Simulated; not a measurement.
Crystal: Mg5Al, the geometry relaxed with DFT PBE, scalar-relativistic, plane waves, PAW.

```
CELL_PARAMETERS angstrom
5.41531 0.00000 0.00000
0.00000 9.40685 0.00000
-1.77270 0.00000 5.12981
ATOMIC_POSITIONS crystal
Mg 0.00000 0.16266 0.00000
Mg 0.50000 0.00000 0.00000
Mg 0.00000 0.83734 0.00000
Mg 0.00000 0.66680 0.50000
Mg 0.50000 0.83320 0.50000
Al 0.00000 0.00000 0.50000
Mg 0.50000 0.66266 0.00000
Mg 0.00000 0.50000 0.00000
Mg 0.50000 0.33734 0.00000
Mg 0.50000 0.16680 0.50000
Mg 0.00000 0.33320 0.50000
Al 0.50000 0.50000 0.50000
```

Q: What does its first Brillouin zone look like, and which path through it is standard?

A: It has a base-centred monoclinic lattice (mC; extended symbol mC2). The zone is an elongated dodecahedron in its combinatorial type: 12 faces (8 with 4 edges, 4 with 6 edges), 28 edges, 18 vertices. Path: Γ–Y–M–A–Γ | L₂–Γ–V₂.

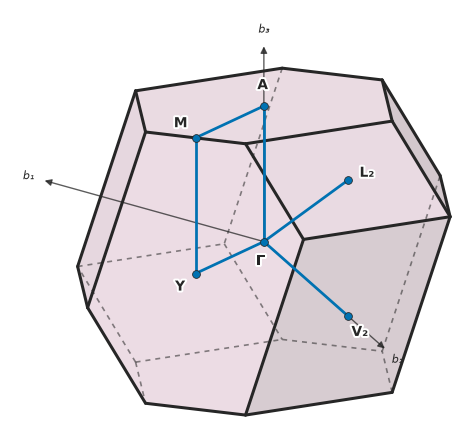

Labels and path follow the convention of Hinuma et al. (2017), as computed by seekpath; the arrows show the directions of the reciprocal primitive vectors b₁, b₂, b₃, in which coordinates are given; lengths include the factor 2π.

```json
{"point": "Γ", "k₁": "0", "k₂": "0", "k₃": "0", "length of k (1/Å)": "0.000"}
{"point": "Y", "k₁": "1/2", "k₂": "1/2", "k₃": "0", "length of k (1/Å)": "0.668"}
{"point": "A", "k₁": "0", "k₂": "0", "k₃": "1/2", "length of k (1/Å)": "0.612"}
{"point": "M", "k₁": "1/2", "k₂": "1/2", "k₃": "1/2", "length of k (1/Å)": "0.906"}
{"point": "V₂", "k₁": "0", "k₂": "1/2", "k₃": "0", "length of k (1/Å)": "0.699"}
{"point": "L₂", "k₁": "0", "k₂": "1/2", "k₃": "1/2", "length of k (1/Å)": "0.786"}
```

Timing: the PBE cell relaxation behind this (6 atoms in its input) took 85 s (wall time) on one thread of AMD EPYC 7R43 (Zen 3), with a peak memory of 0.76 GiB. The command was `dft run input.yaml --threads 1 --pin off --max-ram 2560MiB --backend cpu --events-out ev --progress --plain --runs-dir out`. The host was shared, and the program was a development build.
